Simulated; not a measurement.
# Single-point calculation, with input and output: TiO₂

The run: single-point calculation of TiO₂ (12 atoms in the cell). Method and program: DFT r2SCAN+U, scalar-relativistic, plane waves, PAW, Ueff = 4 eV on Ti d, no spin polarisation.

The structure derives from a Materials Project entry.

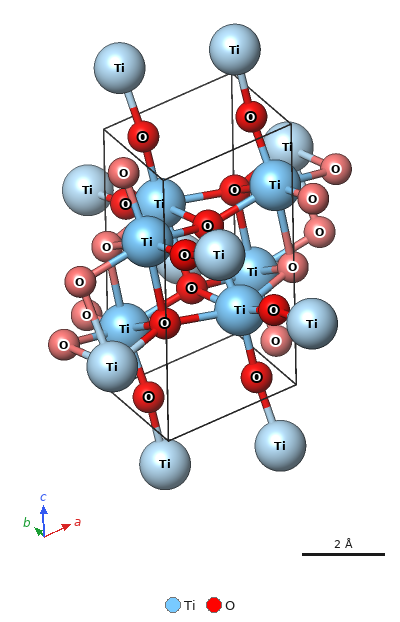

**Figure 1.** The structure (ball-and-stick view of the reduced cell, seen slightly off an axis; neighbours outside the cell are drawn fainter). An atom can appear more than once, as a periodic image.

### Key numbers

```tsv
quantity	value
outcome	converged
space group (tolerance 0.01 Å)	I4/mmm (139)
electrons treated	96
free energy	−14571.5119 eV
Fermi energy	7.929 eV
gap on the k-point mesh	2.58 eV
pressure	0.00 GPa
largest force (length of the vector)	under 0.001 eV/Å
hardware	2 threads of Intel Xeon (Sapphire Rapids), 64 GiB of memory available, shared host
wall time	27 s (CPU time 53 s)
peak memory	1.4 GiB
```

### The input
```yaml
crystal:
  lattice:
    - [-4.3569661197, 4.3569661197, 1.9010985152]
    - [4.3569661197, -4.3569661197, 1.9010985152]
    - [4.3569661197, 4.3569661197, -1.9010985152]
  atoms:
    - { symbol: Ti, position: [0.2917865856, 7.75802e-05, 0.2918641658] }
    - { symbol: Ti, position: [7.75802e-05, 0.7082134144, 0.7082909946] }
    - { symbol: Ti, position: [0.9999224198, 0.2917865856, 0.2917090054] }
    - { symbol: Ti, position: [0.7082134144, 0.9999224198, 0.7081358342] }
    - { symbol: O, position: [0.4999904559, 0.150164509, 0.6501549649] }
    - { symbol: O, position: [0.1606226216, 0.8394349418, 5.75635e-05] }
    - { symbol: O, position: [0.150164509, 0.5000095441, 0.6501740531] }
    - { symbol: O, position: [0.1605650582, 0.1606226216, 0.3211876798] }
    - { symbol: O, position: [0.8394349418, 0.8393773784, 0.6788123202] }
    - { symbol: O, position: [0.849835491, 0.4999904559, 0.3498259469] }
    - { symbol: O, position: [0.8393773784, 0.1605650582, 0.9999424365] }
    - { symbol: O, position: [0.5000095441, 0.849835491, 0.3498450351] }
basis:
  ecutwfc: 500
kpoints:
  mp_grid: { grid: [6, 6, 6] }
hamiltonian:
  xc: r2scan
  hubbard: { sites: [{ species: Ti, l: d, u_eff: 4.0 }] }
scf:
  occupations: { method: gaussian, width: 0.05 }
output:
  forces: true
  stress: true
  eigenvalues: true
  write_density: true
  write_potential: true
  elf: true
  volumetric_format: npy
```

Launched with:
```bash
dft run input.yaml --threads 2 --pin off --max-ram 5120MiB --backend cpu --events-out ev --progress --plain --runs-dir out
```

### Output
```
Ti: projections on atomic orbitals take those of the free atom [Ne] 3s2 3p6 3d2 4s2, of charge +0.00 (hamiltonian.pseudopotentials.projection_atoms); the dataset's partial waves leave at most 4.1e-7 of an orbital's norm unspanned inside its sphere
O: projections on atomic orbitals take those of the free atom [He] 2s2 2p4, of charge +0.00 (hamiltonian.pseudopotentials.projection_atoms); the dataset's partial waves leave at most 1.9e-8 of an orbital's norm unspanned inside its sphere
Engine: dft, x86_64-unknown-linux-gnu
Pseudopotentials: kind: paw
Pseudopotential: Ti, paw, valence charge 12, recommended cutoff 500 eV (meta_gga), Ti.paw
Pseudopotential: O, paw, valence charge 6, recommended cutoff 500 eV (meta_gga), O.paw
Functional definition: r2SCAN
  parameter k0 = 0.174
  parameter k1 = 0.065
  parameter a1 = 4.9479
  exchange = r2scan_x(k0 = k0, k1 = k1, a1 = a1)
  correlation = r2scan_c
Crystal: 12 atoms, lattice volume = 144.355 Å³
Basis set: ecut = 500 eV, 3663 PW (Γ), exchange–correlation on 192×192×192 points (64 copies of the dense FFT grid, shifted against one another)
Bands: 60, of which v1, the nominal top of the filled ones, is band 48 counted from 1 (47 counted from 0)
Symmetry: 8 space group operations
Space group: I4/m (ITA 87), of the structure as read, at distance tolerance 5.2e-5 Å
k-points: 36 of 216
Non-local potential: Ti, projectors of the file, l = 0: 3, l = 1: 2, l = 2: 3, l = 3: 1
Non-local potential: O, projectors of the file, l = 0: 2, l = 1: 2, l = 2: 1
PAW form: soft (Blöchl's): semilocal exchange-correlation on the pseudo side does not see the compensation charge
PAW frozen core: Ti, regenerated for the run's functional (the file was generated under x = pbe(κ = 0.804, μ = 0.2195149727645171), c = pbe(β = 0.06672455060314922))
PAW frozen core: O, regenerated for the run's functional (the file was generated under x = pbe(κ = 0.804, μ = 0.2195149727645171), c = pbe(β = 0.06672455060314922))
PAW one-centre angular grid: Ti, 590 points (default); XC on 160 Gauss nodes
PAW one-centre angular grid: O, 302 points (default); XC on 160 Gauss nodes
Initial density: superposition of atomic densities (chi_scale 0.1, normalization cell, long waves of neutral atoms under a Hubbard term (reshape's long-wave potential 0.08 eV rms, cloud 2.26 Å wide))
Initial wavefunctions: pseudopotential atomic-orbital guess
Functional: x = r2scan, c = r2scan; τ floored in thin density (d = 2e-4 eV/Å³)
SCF iter   1: F=—  HF=-14572.701924 eV  |F-HF|=—  |Δ(HF+E_count)|=         —  Δρ=9.63e-2  dr2=1.42e1  dr2_τ=2.05e0  ethr=3.10e-3  ⟨swp⟩=5.1  Hψ=8245  notcnv=0
preconditioner: auto → Resta (q_TF=auto, 2.549 Å⁻¹)  ε∞=5.5  [insulator: Δε(μ)=3.461 eV  Ē_g=11.673 eV  σ=0.050 eV  W_gap=1.00  n_scr=44 (ndim 8)  ℏωp=24.7 eV  f_vac=0.052  D(μ)=0.00/eV (n_scr^D=0)  ε∞_Penn≈5.5]
SCF iter   2: F=—  HF=-14571.261482 eV  |F-HF|=—  |Δ(HF+E_count)|=    1.44e0  Δρ=4.98e-2  dr2=2.37e0  dr2_τ=7.96e-1  ethr=3.10e-3  ⟨swp⟩=4.0  Hψ=5659  notcnv=0  defer=194
SCF iter   3: F=—  HF=-14571.379548 eV  |F-HF|=—  |Δ(HF+E_count)|=   1.18e-1  Δρ=2.46e-2  dr2=7.24e-1  dr2_τ=4.21e-2  ethr=2.46e-3  ⟨swp⟩=2.1  Hψ=3051  notcnv=0  defer=194
SCF iter   4: F=—  HF=-14571.534977 eV  |F-HF|=—  |Δ(HF+E_count)|=   1.55e-1  Δρ=1.24e-2  dr2=2.68e-1  dr2_τ=2.20e-2  ethr=7.54e-4  ⟨swp⟩=2.4  Hψ=3763  notcnv=0  defer=171
SCF iter   5: F=—  HF=-14571.509414 eV  |F-HF|=—  |Δ(HF+E_count)|=   2.56e-2  Δρ=3.17e-3  dr2=2.99e-2  dr2_τ=8.34e-4  ethr=2.80e-4  ⟨swp⟩=2.1  Hψ=3305  notcnv=0  defer=171
SCF iter   6: F=—  HF=-14571.510316 eV  |F-HF|=—  |Δ(HF+E_count)|=   9.02e-4  Δρ=1.34e-3  dr2=3.91e-3  dr2_τ=2.24e-4  ethr=3.12e-5  ⟨swp⟩=2.4  Hψ=3612  notcnv=0  defer=174
SCF iter   7: F=—  HF=-14571.511623 eV  |F-HF|=—  |Δ(HF+E_count)|=   1.31e-3  Δρ=7.53e-4  dr2=1.01e-3  dr2_τ=4.57e-5  ethr=4.07e-6  ⟨swp⟩=2.0  Hψ=2763  notcnv=0  defer=174
SCF iter   8: F=—  HF=-14571.511811 eV  |F-HF|=—  |Δ(HF+E_count)|=   1.88e-4  Δρ=1.79e-4  dr2=5.58e-5  dr2_τ=3.72e-6  ethr=1.06e-6  ⟨swp⟩=2.1  Hψ=2957  notcnv=0  defer=174
SCF iter   9: F=—  HF=-14571.511887 eV  |F-HF|=—  |Δ(HF+E_count)|=   7.63e-5  Δρ=5.66e-5  dr2=5.08e-6  dr2_τ=2.01e-7  ethr=5.81e-8  ⟨swp⟩=2.0  Hψ=2956  notcnv=0  defer=174
SCF iter  10: F=—  HF=-14571.511890 eV  |F-HF|=—  |Δ(HF+E_count)|=   2.34e-6  Δρ=1.27e-5  dr2=2.68e-7  dr2_τ=2.35e-8  ethr=5.29e-9  ⟨swp⟩=2.7  Hψ=3774  notcnv=0  defer=174
SCF iter  11: F=-14571.511890 eV  HF=-14571.511890 eV  |F-HF|=2.87e-9  |Δ(HF+E_count)|=   7.29e-9  Δρ=2.42e-6  dr2=8.15e-9  dr2_τ=9.27e-10  ethr=1.04e-10  ⟨swp⟩=16.4  Hψ=15457  notcnv=0
SCF 1 converged in 11 iterations: F = -14571.511890 eV  dr2 = 8.15e-9
  greatest PAW one-centre occupation: 1.000 electrons in one spin orbital (limit 2), on the Ti atom at site 2 (counted from 0), in its partial waves of l = 0
```

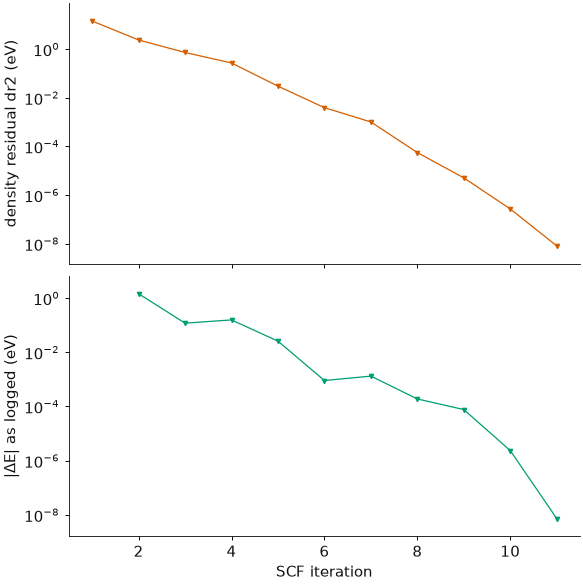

**Figure 2.** Convergence of the self-consistent field: density residual dr2 and size of the energy change against the SCF iteration. The residual falls at every step.

```
SCF converged after 11 iterations
Free energy (F): -14571.511890 eV
Harris-Foulkes:  -14571.511890 eV  (|F-HF|=2.87e-9)
Internal energy: -14571.511890 eV  (E = F + TS)
E sigma→0 (E₀):  -14571.511890 eV
Fermi energy:    7.929378 eV
--- Per-component energies (eV) ---
  E_band       = -1083.249147
  E_kinetic    = 2499.544422
  E_local      = -7966.031370  (includes V_loc(G=0)·N_el)
  E_nonlocal   = 380.598964
  E_hartree    = 3140.555410
  E_xc         = -964.953227
  E_vxc        = -1386.118591  (∫ρ·V_xc dr)
  E_hubbard    = 12.849819  (on-site DFT+U / exact-exchange correction)
  E_vhub       = 9.193403  (the Hubbard potential's part of the band-sum identity)
  E_paw        = -5493.369105  (= ΣΔE_a)
  E_vpaw       = -993.573974  (= ΣTr[D̂ρ^β])
  E_aug_tail   = 0.008147  (compensation charges beyond the density's cutoff)
  E_vtau       = 92.017864  (kinetic-family band-sum trace: ∫τ·v_τ [+ j·A + Jᵃ·Aᵃ] dr)
  E_ewald      = -6179.445594
  E_core_change = -1.269356  (= ΣΔE_core)
  E_smearing   = -0.000000  (= −TS)
  E_closure    = -0.000000  (closes the sum)
  Σ components = -14571.511890   (vs F -14571.511890, Δ=0.00e0)
--- Forces (eV/Å), atoms counted from 1 ---
  atom   1  Ti    -0.00025193    -0.00022898     0.00000000
  atom   2  Ti     0.00022898    -0.00025193     0.00000000
  atom   3  Ti    -0.00022898     0.00025193     0.00000000
  atom   4  Ti     0.00025193     0.00022898     0.00000000
  atom   5  O     -0.00011096     0.00005102     0.00000000
  atom   6  O     -0.00008601    -0.00021874    -0.00000000
  atom   7  O     -0.00005102    -0.00011096     0.00000000
  atom   8  O     -0.00021874     0.00008601     0.00000000
  atom   9  O      0.00021874    -0.00008601     0.00000000
  atom  10  O      0.00005102     0.00011096     0.00000000
  atom  11  O      0.00008601     0.00021874     0.00000000
  atom  12  O      0.00011096    -0.00005102     0.00000000
  max |Σ_I F_I| component: 5.75e-18 eV/Å
--- Stress (GPa, compression-positive) ---
        0.001078      -0.000000       0.000000
        0.000000       0.001078      -0.000000
        0.000000       0.000000      -0.014463
  P = ⅓ Tr σ = -0.0041 GPa (-0.041 kbar)
--- Band table (eV; the first three rows and the last of 36) ---
  k-point 0: bands = ["-53.0517", "-53.0311", "-53.0311", "-53.0200", "-28.3459", "-28.3267", "-28.3095", "-28.3095", "-28.1754", "-28.1581", "-28.1355", "-28.1355", "-28.1335", "-28.1335", "-28.1111", "-28.0948", "-12.3454", "-11.3255", "-11.3255", "-11.0394", "-10.6551", "-10.5537", "-10.3472", "-10.3472", "2.0239", "2.1694", "2.3429", "2.5252", "2.5252", "2.7833", "3.2573", "3.4744", "3.7541", "3.7541", "3.8023", "3.8023", "4.5733", "4.6830", "4.6830", "5.1076", "5.2845", "5.2845", "5.3197", "5.3475", "5.5794", "5.5984", "5.5984", "5.9282", "9.2186", "10.4325", "10.4325", "10.4342", "10.6514", "10.6514", "11.1610", "11.2307", "11.8735", "11.9650", "11.9650", "12.0357"]
  k-point 1: bands = ["-53.0512", "-53.0321", "-53.0310", "-53.0204", "-28.3411", "-28.3226", "-28.3062", "-28.2985", "-28.1763", "-28.1652", "-28.1480", "-28.1348", "-28.1344", "-28.1326", "-28.1159", "-28.0939", "-12.3210", "-11.3377", "-11.3093", "-11.0408", "-10.6646", "-10.5731", "-10.3625", "-10.3374", "2.0444", "2.1679", "2.2673", "2.5033", "2.7350", "2.7795", "3.1373", "3.3885", "3.7923", "3.8126", "3.8324", "3.9660", "4.5021", "4.6582", "4.6735", "5.1309", "5.1479", "5.2889", "5.3195", "5.3427", "5.4805", "5.5834", "5.6210", "5.9788", "9.3133", "10.3061", "10.3812", "10.4931", "10.6099", "10.8512", "11.1374", "11.3753", "11.7650", "11.9553", "11.9760", "12.0524"]
  k-point 2: bands = ["-53.0499", "-53.0342", "-53.0306", "-53.0213", "-28.3349", "-28.3201", "-28.2822", "-28.2686", "-28.1894", "-28.1813", "-28.1781", "-28.1361", "-28.1329", "-28.1308", "-28.1240", "-28.0922", "-12.2684", "-11.3661", "-11.2751", "-11.0439", "-10.6965", "-10.5929", "-10.3948", "-10.3237", "2.0886", "2.1649", "2.2557", "2.4576", "2.7770", "3.0156", "3.0490", "3.2379", "3.7727", "3.8346", "3.9712", "4.2634", "4.3881", "4.6077", "4.6564", "4.8768", "5.1815", "5.2730", "5.2938", "5.3093", "5.3363", "5.6026", "5.6607", "5.9832", "9.5555", "10.1918", "10.2207", "10.6405", "10.6601", "11.0934", "11.1260", "11.5701", "11.5893", "11.7223", "11.8032", "11.9373"]
  k-point 35: bands = ["-53.0469", "-53.0338", "-53.0338", "-53.0239", "-28.2586", "-28.2586", "-28.2498", "-28.2495", "-28.2482", "-28.1913", "-28.1902", "-28.1902", "-28.1826", "-28.1334", "-28.1334", "-28.0881", "-12.1409", "-11.2980", "-11.2980", "-11.0528", "-10.6831", "-10.6831", "-10.5743", "-10.2747", "2.1566", "2.1774", "2.3400", "2.5217", "2.5217", "3.0037", "3.4228", "3.7775", "3.8028", "3.8028", "4.0188", "4.0188", "4.5240", "4.5684", "4.5684", "4.6058", "4.8639", "4.9507", "5.2805", "5.3074", "5.3074", "5.3965", "5.3965", "6.6402", "10.2638", "10.3661", "10.3661", "10.5777", "10.8370", "10.9195", "10.9195", "10.9797", "11.5358", "11.8047", "11.8047", "11.8921"]
Occupation matrices written to [file]
```

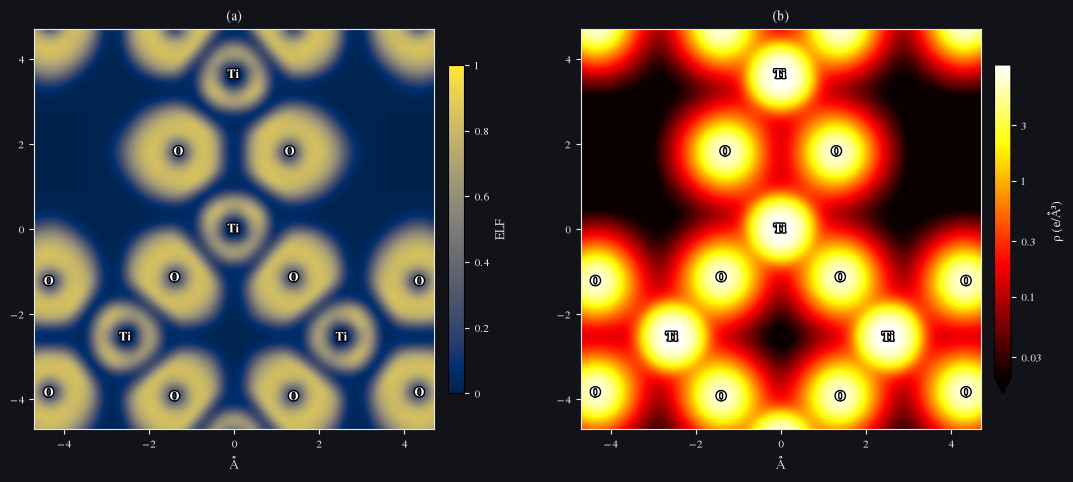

**Figure 3.** (a) ELF; (b) valence electron density on the (001) plane of the conventional cell. Ti–O (1.81 Å): ρ at the midpoint is about 1 e/Å³; the ELF is about 0.25 at the midpoint. Away from the nuclei the density in this plane falls to 0.002 e/Å³ at its lowest. The strong features right at Ti lie inside the PAW spheres (semicore, d or f shells) and say nothing about bonding. Core electrons are frozen (PAW), so the fields are smoothed inside the atomic spheres.

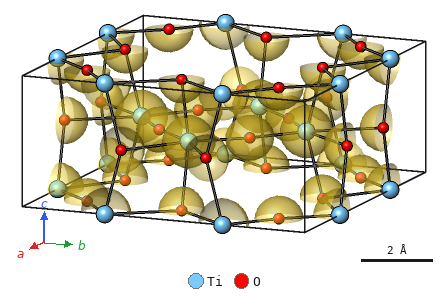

**Figure 4.** Isosurface of the valence charge density (pseudo) at 1.5 e/Å³ (yellow), seen slightly off an axis. Sticks mark near contacts. The outline is the cell set on symmetry axes. At this value the density breaks into separate islands; it holds about 65 % of the electrons treated as valence (semicore included). It is pinched off along the Ti–O (1.81 Å) and Ti–O (1.97 Å) contacts. On the grid the lowest density along these lines, outside the cores, is 1 e/Å³ (Ti–O, 1.81 Å) and 0.68 e/Å³ (Ti–O, 1.97 Å).
